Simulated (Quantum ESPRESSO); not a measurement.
# A series of single points on Fe

System: Fe (Fmmm, 1 atom in the cell).
Method: Kohn-Sham DFT of a periodic cell, PBEsol, GBRV 1.5 PBEsol, spin-polarised (Quantum ESPRESSO 7.5).

The 7 runs differ only in the geometry, by an even scaling of the cell at fixed fractional positions. The structure derives from a Materials Project entry.

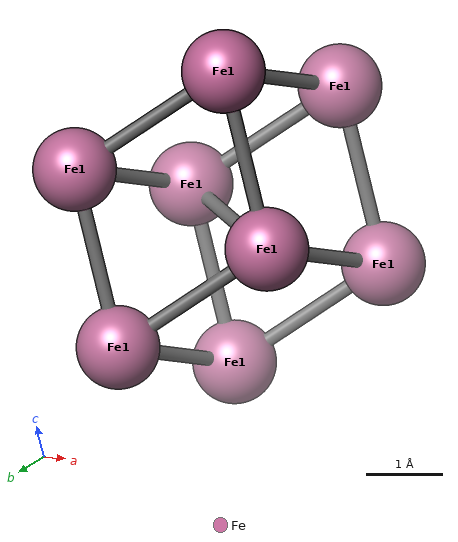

Figure 1. The structure of run 4 (ball-and-stick view of the reduced cell, seen at an oblique angle; atoms are numbered from 1 in the order of the input). An atom can appear more than once, as a periodic image.

### Input of run 4
```
&CONTROL
  calculation = 'scf'
  prefix = 'pwscf'
  outdir = './tmp'
  pseudo_dir = './pseudo'
  tstress = .true.
  disk_io = 'nowf'
/
&SYSTEM
  ibrav = 0
  nat = 1
  ntyp = 1
  ecutwfc = 56
  ecutrho = 448
  nbnd = 17
  occupations = 'smearing'
  smearing = 'fd'
  degauss = 0.00367493
  nspin = 2
  starting_magnetization(1) = 0.1875
/
&ELECTRONS
  conv_thr = 2d-10
  electron_maxstep = 120
  mixing_beta = 0.3
/
ATOMIC_SPECIES
Fe    55.8450 fe_pbesol_v1.5.uspp.F.UPF
CELL_PARAMETERS angstrom
   0.0000000000    1.9417396906    1.9651051623
   1.4984397099    0.0000000000    1.9651051623
   1.4984397099    1.9417396906    0.0000000000
ATOMIC_POSITIONS crystal
Fe     0.0000000000    0.0000000000    0.0000000000
K_POINTS automatic
13 13 13 0 0 0
```

Command:
```bash
OMP_NUM_THREADS=1 mpirun -n 2 pw.x -nk 2 -in pw.in > pw.out
```

Run 6 differs from it as follows:
```diff
-   0.0000000000    1.9417396906    1.9651051623
-   1.4984397099    0.0000000000    1.9651051623
-   1.4984397099    1.9417396906    0.0000000000
+   0.0000000000    1.9672918273    1.9909647747
+   1.5181582831    0.0000000000    1.9909647747
+   1.5181582831    1.9672918273    0.0000000000
```

### Results, with one run withheld

```csv
run,volume per atom (Å³),"free energy per atom, from the lowest run given (meV)",pressure (GPa)
1,10.749,0.74,2.73
2,10.978,0.00,−1.64
3,11.207,5.10,−5.46
4,11.435,15.18,−8.63
5,11.664,29.64,−11.63
6,11.893,?,?
7,12.121,69.13,−15.38
```

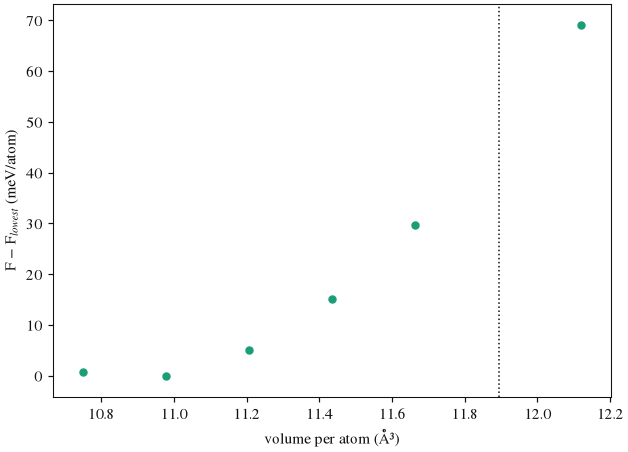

Figure 2. Free energy per atom of the runs given; the dotted line marks run 6.

Estimate the energy of run 6 from the others.

A cubic polynomial in V^(−2/3) (the Birch–Murnaghan form), fitted to the 6 runs given, misses them by under 0.01 meV per atom. With x = V^(−2/3) − 0.19807 Å⁻², it reads F = 10.611 − 3985.4 x + 3.4898e+05 x² + 1.8011e+06 x³ (meV per atom). At run 6 it gives 47.83 meV per atom, and the run itself gives 48.03. The slope of the fit gives a pressure −dF/dV of −13.91 GPa there, and the run prints −14.00 GPa. The two needn't agree exactly: the fit is approximate, and the printed stress carries an error of its own. The fit has its minimum at 10.889 Å³ per atom, where V d²F/dV² gives 205 GPa. Cell shape and fractional positions are held, so this is the stiffness under even scaling; the relaxed bulk modulus wasn't computed.

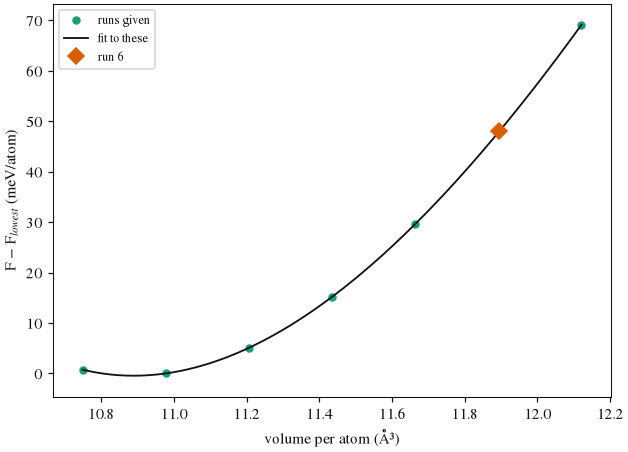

Figure 3. The fit and the withheld run.

### Some lines of the output (run 6)
```
[...]
     total energy              =    -250.19157978 Ry
     total energy              =    -250.19185232 Ry
     total energy              =    -250.19269522 Ry
     total energy              =    -250.19271205 Ry
     total energy              =    -250.19275395 Ry
     total energy              =    -250.19275677 Ry
     total energy              =    -250.19275692 Ry
     total energy              =    -250.19275717 Ry
     total energy              =    -250.19275722 Ry
     the Fermi energy is    17.0378 ev
!    total energy              =    -250.19275723 Ry
     The total energy is F=E-TS. E is the sum of the following terms:
     Computing stress (Cartesian axis) and pressure
          total   stress  (Ry/bohr**3)                   (kbar)     P=     -140.00
```

Timing: 7 timed runs behind this (PBEsol single point) took 48 to 75 s of wall time each (median 62 s), on 2 MPI ranks of Intel Xeon Platinum 8488C (Sapphire Rapids). The hosts were shared with other jobs.
